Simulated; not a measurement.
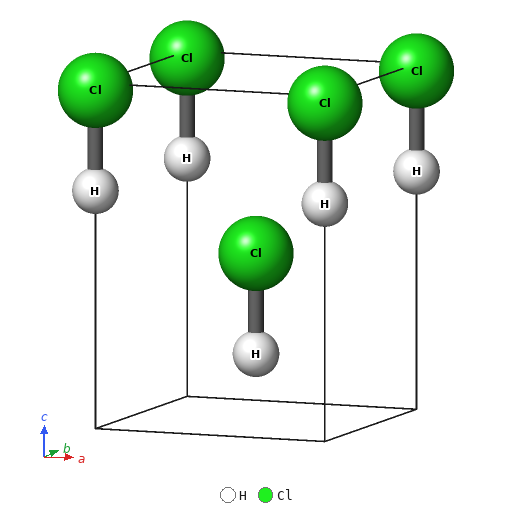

System: HCl, space group I4mm (No. 107). The picture shows the conventional cell.

The given structure:
```xyz
2
Lattice="-1.5935 1.5935 2.2507 1.5935 -1.5935 2.2507 1.5935 1.5935 -2.2507" Properties=species:S:1:pos:R:3 pbc="T T T"
H     0.0000    0.0000    3.1007
Cl    0.0000    0.0000    4.4075
```

Method: infrared-active and silent optical phonons at the zone centre of an insulator with atoms at rest in the given cell, intensity summed over the level, zero macroscopic field, imaginary frequencies are negative; PAW. Level: PBEsol, no spin polarisation.

- wave cutoff: 420 eV
- k mesh: 8×8×8
- occupations: fixed
- pressure: 14 GPa

Predict the infrared spectrum of the zone-centre phonons.

Two modes are imaginary, the softest at 57.4i cm⁻¹, so the structure is dynamically unstable. The strongest infrared line is at 2640.0 cm⁻¹, the only infrared-active level among the modes of real frequency.

| frequency (cm⁻¹) | degeneracy | infrared ((D/Å)²/amu) |
| --- | --- | --- |
| −57.4 | 2 | 14 |
| 2640.0 | 1 | 14.5 |

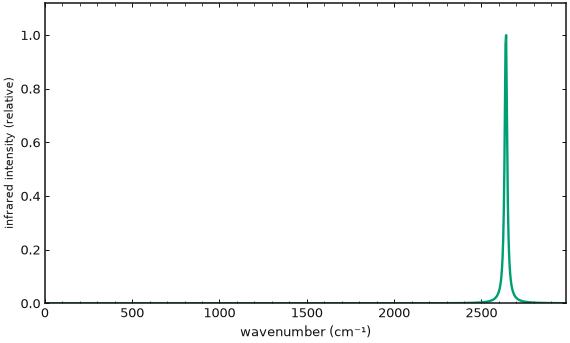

Lines are broadened by Lorentzians of 17 cm⁻¹ full width; the spectrum is scaled to its strongest line. These are zero-field (TO) frequencies; inactive modes don't show. Modes with imaginary frequency are left out of the spectrum.

Timing: the PBEsol phonon run behind this took 24 s on one thread (processor not recorded). The program was a development build.
